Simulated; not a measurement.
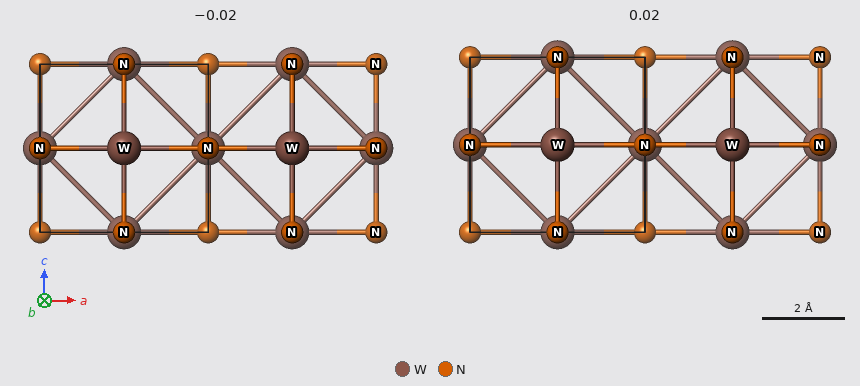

Crystalline W$_{3}$N$_{4}$ (set up in Pm-3m), under equal strain along all axes (cell held, atoms fixed by symmetry), with energies (extrapolated to zero smearing) counted from the relaxed crystal, which is the row at zero. The picture shows the first and the last member. The picture is a ball-and-stick view of the cell of the calculation, repeated 2 × 1 × 1 with one cell outlined, seen along the b axis.

Computed with an electronic-structure code: DFT PBE, scalar-relativistic, plane waves, PAW. Settings: plane-wave cutoff 420 eV; k-point mesh 8 × 8 × 8; occupations gaussian; smearing width 0.1 eV; no spin polarisation.

```csv
strain,energy (meV/atom),a (Å)
−0.02,44.54,4.132
−0.01,10.71,4.174
0.0,0.00,4.216
0.01,?,?
0.02,38.87,4.300
```

**One row is withheld. What does the calculation give there?**

A parabola through three neighbouring rows (−0.01, 0.0, 0.02) gives, with Lagrange weights, (−0.3333)(10.71) + (1.0000)(0.00) + (0.3333)(38.87) = 9.39 meV/atom. The calculation gives 10.09 meV/atom (a = 4.258 Å). The estimate is 0.70 meV/atom too low. From the first member to the last: W–W 2.922 → 3.041 Å, N–W 2.066 → 2.150 Å.

The whole series:

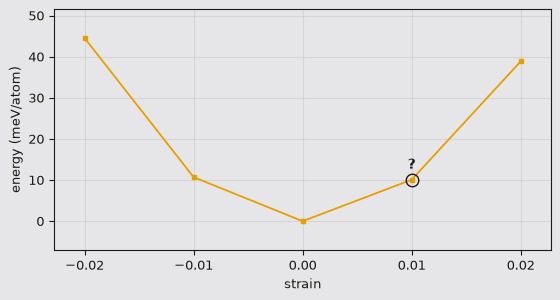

Time and hardware: 5 of the runs behind this (PBE single point; inputs of 7 atoms) took 2.7 to 5.6 s of wall time each (median 3.1 s), on 2 threads of Intel Xeon Platinum 8259CL (Skylake/Cascade Lake). Launch command: `dft run input.yaml --threads 2 --pin off --max-ram 5120MiB --backend cpu --events-out ev --progress --plain --runs-dir out`. The hosts were shared, and the program was a development build.
